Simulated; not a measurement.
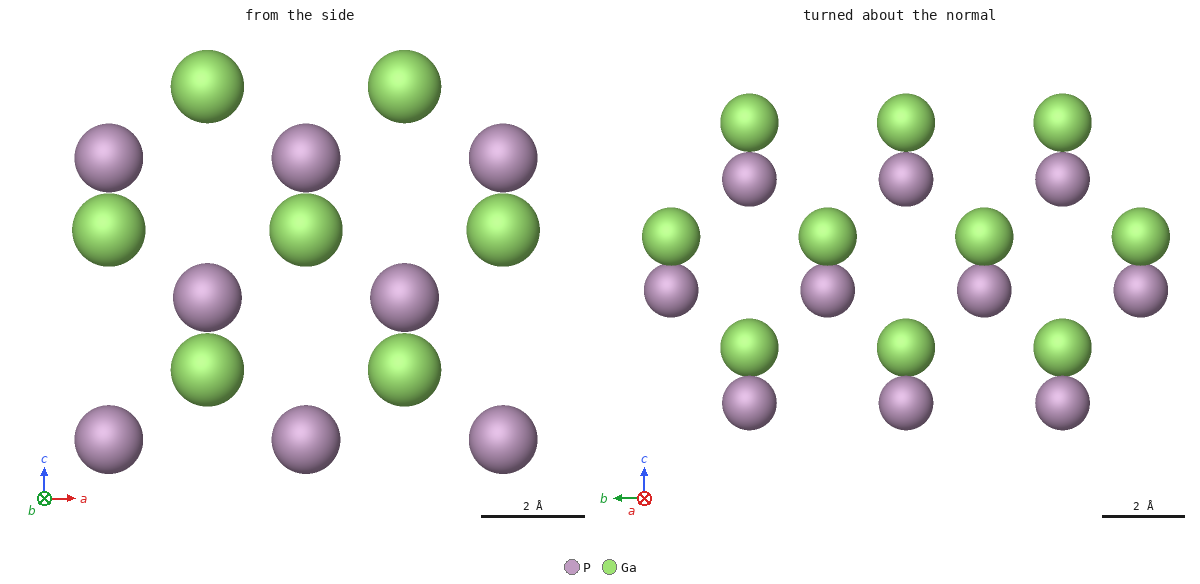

A spheres-only picture of a periodic slab, seen from the side and turned about the normal. The surface normal points up in side views; the vacuum is left out. 1×3 cells are drawn in the plane, with atoms at the edges repeated.

The cell holds 6 Ga, 6 P. The slab was cut from bulk GaP (F-43m).

How is each face terminated?

Answer. The top face ends in Ga, the bottom face in P. The faces differ, so the slab can carry a dipole.

Give the thickness from the bottom atom to the top atom.

Answer. About 7 Å from the lowest to the highest atom.

Give the sequence of planes from the top.

Answer. Six planes: Ga / P / Ga / P / Ga / P.

Name the surface by its Miller indices.

Answer. (1 0 0).

Method used: unnamed code, DFT PBEsol, scalar-relativistic, plane waves, PAW. It ran with a 420 eV plane-wave basis, the zone sampled with 4×7×1 points, Gaussian smearing of 0.05 eV, no spin polarisation.

Estimate the work function for the two faces.

Answer. 4.66 eV at the top and 6.27 eV at the bottom.

The structure comes from a structure based on an entry of the Crystallography Open Database, from which, or from its relaxed cell, a slab was cut. The atoms were relaxed in a fixed cell with DFT PBEsol, scalar-relativistic, plane waves, PAW, but for four held in place.

The PBEsol relaxation behind this (12 atoms in its input) took 34 s of wall time on 4 threads of Intel Xeon 6975P-C (Granite Rapids), with a peak memory of 1.4 GiB. Launch command: `dft run input.yaml --threads 4 --pin off --max-ram 10240MiB --backend cpu --events-out ev --progress --plain --runs-dir out`. The host was shared with other jobs. The program was a development build.
